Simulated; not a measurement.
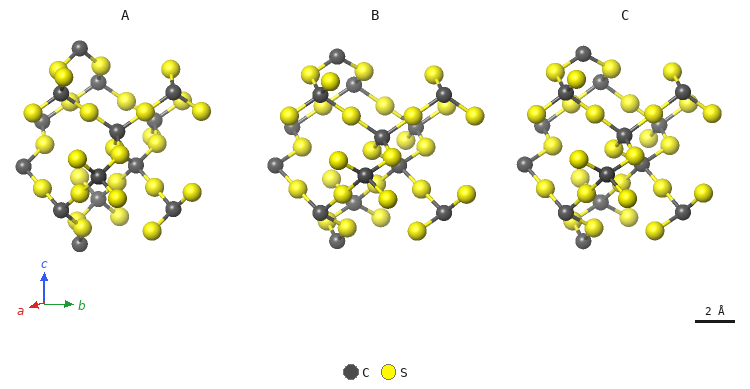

3 geometries from one relaxation of solid CS2 (a generated structure, set up in Fddd) (coarse preliminary run), in shuffled order. Style: ball-and-stick. Shown: the atoms within 5.8 Å of the atom that moves most (axes of the conventional cell (4 times the calculation's cell)), slightly off an axis. Lengths and directions refer to the drawn axes.

Case: O → S, Si → C on all its sites, cell and atoms relaxed.

Theory: DFT r2SCAN, scalar-relativistic, plane waves, PAW. (plane-wave cutoff 500 eV; k-point mesh 4 × 4 × 4; occupations gaussian; smearing width 0.1 eV; no spin polarisation; cell and atoms relaxed; force threshold 0.05 eV/Å; at most 60 steps)

**Put them in the order of the run, from the start to the converged end.**

A, C, B. They are steps 0, 2, 6, at +376 meV per atom, +35.3 meV per atom relative to the last. After 5 accepted moves (6 points after the start) the energy has fallen by 376 meV per atom. The largest force component goes from 3.7 to 0.019 eV/Å. Pressure: 12.09 GPa at the start and −0.06 GPa at the end. The SCF was repeated once at an unchanged geometry on a basis and grid sized afresh for the cell, which shifted the energy by 0.2 meV per atom at most. The largest moves relative to the cell, 0.27 Å, are those of S atoms. Largest moves by element: S 0.27 Å, C 0.13 Å. The volume changes by −0.1 %, with a 5.218 → 4.720 Å (−9.5 %), b 10.441 → 11.908 Å (+14.0 %), c 16.304 → 15.782 Å (−3.2 %). Near-neighbour distances that change, for instance: S–S 2.909 → 3.252 Å, C–S 1.774 → 1.947 Å. Bond angles that change, for instance: C–S–C 136.3° → 109.8°, S–C–S 108.7° → 92.0°, S–C–S 109.8° → 122.1°. The space group stays Fddd (No. 70). Cost: 2.2 min on 2 threads of AMD EPYC 7R43 64-Core Processor (Zen 3), with other jobs on the host, peak memory 1.7 GiB.
